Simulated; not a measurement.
```yaml
crystal:
  lattice:
    - [2.84056, 0.00000, 0.00000]
    - [0.00000, 4.01715, 0.00000]
    - [0.00000, 0.00000, 26.10139]
  atoms:
    - { symbol: W, position: [0.50000, 0.50000, 0.32565] }
    - { symbol: W, position: [0.00000, 0.00000, 0.38007] }
    - { symbol: W, position: [0.50000, 0.50000, 0.43448] }
    - { symbol: W, position: [0.00000, 0.00000, 0.49083] }
    - { symbol: W, position: [0.50000, 0.50000, 0.54235] }
    - { symbol: W, position: [0.00000, 0.00000, 0.59173] }
    - { symbol: O, position: [0.00000, 0.50000, 0.60353] }
```

Relaxed with some atoms or directions held in place (force components of up to 1.9 eV/Å remain).

Theory: DFT r2SCAN, scalar-relativistic, plane waves, PAW.

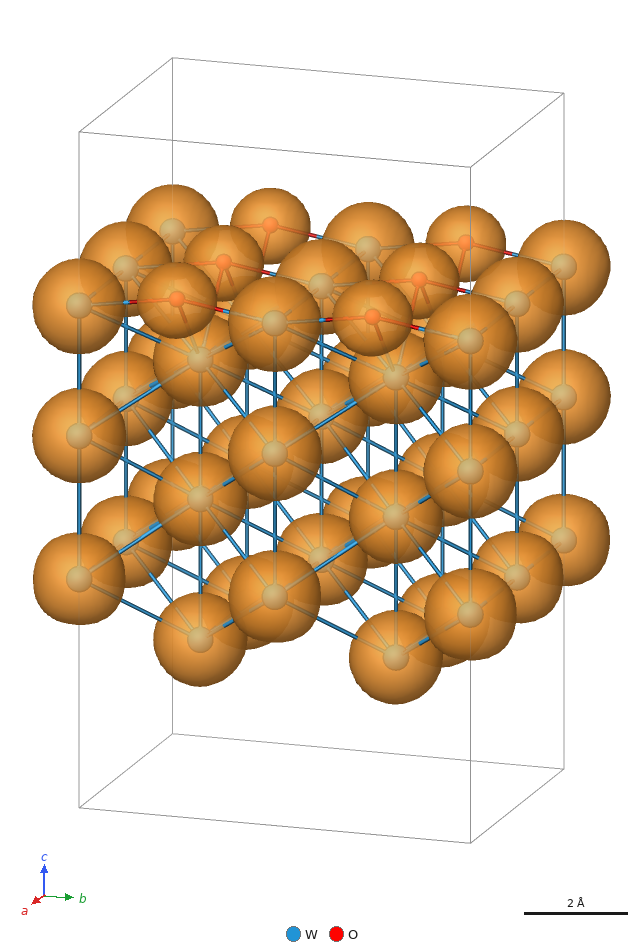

W6O (slab). Isosurface of the valence pseudo-density at 1 e/Å³ (orange), seen slightly off an axis. Sticks mark near contacts.

The density is the valence pseudo-density of a PAW calculation; it isn't the true density close to the nuclei.

### How is the density connected at this value?

At this value the density breaks into separate islands; it holds about 65 % of the electrons treated as valence (semicore included). It bridges none of the near contacts. It is pinched off along the shortest W–O (2.03 Å), W–W (2.63 Å), W–O (2.14 Å) and W–W (2.78 Å) contacts. On the grid the lowest density along these lines, outside the cores, is 0.73 e/Å³ (W–O, 2.03 Å), 0.54 e/Å³ (W–W, 2.63 Å), 0.59 e/Å³ (W–O, 2.14 Å) and 0.39 e/Å³ (W–W, 2.78 Å).

Cost: the r2SCAN relaxation behind this (7 atoms in its input) took 3.5 min (wall time) on 2 threads of Intel Xeon 6975P-C (Granite Rapids), with a peak memory of 1.3 GiB. The command was `dft run input.yaml --threads 2 --pin off --max-ram 5120MiB --backend cpu --events-out ev --progress --plain --runs-dir out`. The host was shared, so the time is rough. The program was a development build.
